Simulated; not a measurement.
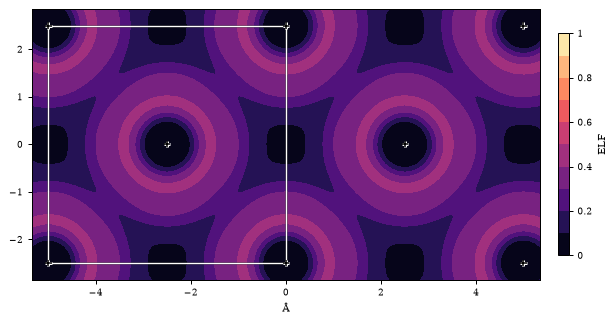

The electron localisation function on a plane through atoms (crosses mark nuclei in the plane).

All numbers below come from DFT r2SCAN, scalar-relativistic, plane waves, PAW.

Candidates:
A. Si, a = 5.44 Å, b = 5.44 Å, c = 5.44 Å, α = 90.00°, β = 90.00°, γ = 90.00°. Space group Fd-3m; a cell that goes back to a database of computed crystals (as listed there, or changed since), not necessarily the ambient phase.
B. Pb, a = 5.00 Å, b = 5.00 Å, c = 5.00 Å, α = 90.00°, β = 90.00°, γ = 90.00°. Space group Fm-3m; a cell that goes back to a database of computed crystals (as listed there, or changed since), not necessarily the ambient phase.
C. Mg, a = 3.19 Å, b = 3.19 Å, c = 5.12 Å, α = 90.00°, β = 90.00°, γ = 120.00°. Space group P6₃/mmc; a cell that goes back to a database of computed crystals (as listed there, or changed since), not necessarily the ambient phase.

> Which system is this?

Candidate B: Pb on the (100) plane of the conventional cell, which holds Pb. Pb–Pb (3.53 Å): the ELF is about 0.20 at the midpoint: no localised pair shows between them.

Timing: 3 timed runs behind this (r2SCAN cell relaxation) took 2.1 to 33 s of wall time each, on 8 threads of AMD EPYC (Zen 3) or Intel Xeon at 2.7 GHz. Launch command: `dft run input.yaml --threads 8 --pin off --max-ram 20480MiB --backend cpu --events-out ev --progress --plain --runs-dir out`. The hosts were shared, so the times are rough. The program was a development build.
